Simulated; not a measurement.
System: In₂SbAs, space group R3m (No. 160).

The cell holds 4 atoms.

How it was computed, with an electronic-structure code: volume and cell lengths of one structure relaxed by several density functionals; plane waves with PAW datasets, Γ-centred k mesh. All runs: no spin polarisation.

- occupations: Gaussian
- smearing width: 0.1 eV

The space group named is that of the starting cell.

Describe the result: the volume by functional. The cases: PBEsol; PBE.

PBEsol gives 31.37 Å³/atom, PBE 33.02 Å³/atom.

| functional | volume (Å³/atom) |
| --- | --- |
| PBEsol | 31.37 |
| PBE | 33.02 |

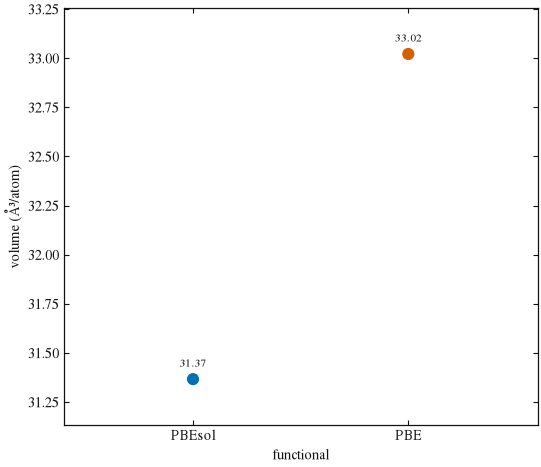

Note: the gap is small or closes, and spin-orbit coupling could change it.

Timing: of two of the runs behind this (inputs of 4 atoms), the shorter took 7.3 min of wall time and the longer 9.8 min, on one thread of Arm Neoverse V1. The hosts were shared, and the program was a development build.
